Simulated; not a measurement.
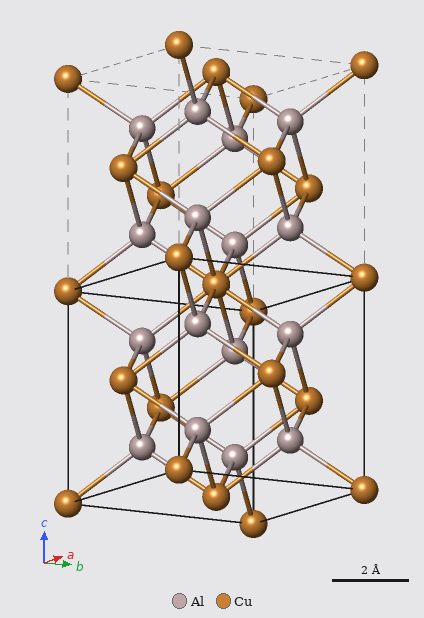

A ball-and-stick rendering, viewed from a general direction. The solid frame is a single conventional unit cell within a 1×1×2 block.

Al$_{2}$Cu, space group Fm-3m (No. 225), a = 5.73 Å, b = 5.73 Å, c = 5.73 Å, α = 90.00°, β = 90.00°, γ = 90.00°.

Electronic-structure method: DFT PBEsol, scalar-relativistic, plane waves, PAW. Parameters: a 420 eV plane-wave basis, k-points about 0.18 Å⁻¹ apart, Gaussian smearing of 0.15 eV, no spin polarisation.

**How large a gap does the method give, if there is one?**

No gap: in this calculation bands cross the Fermi level.

**How far is the cell from zero pressure?**

The computed pressure is 0.0 GPa, close to zero.

The model was built from a structure listed in the Materials Project. Earlier steps of the study, as a rule a relaxation of our own, may have changed the cell and positions, so they can lie some per cent off the listed ones. An electronic-structure calculation with the program was run on it.

Time and hardware: a run of the PBEsol single point behind this (3 atoms in its input) took 15 s (wall time) on one thread of Arm Neoverse N1, with a peak memory of 0.39 GiB. The host was shared, so the time is rough. The program was a development build.
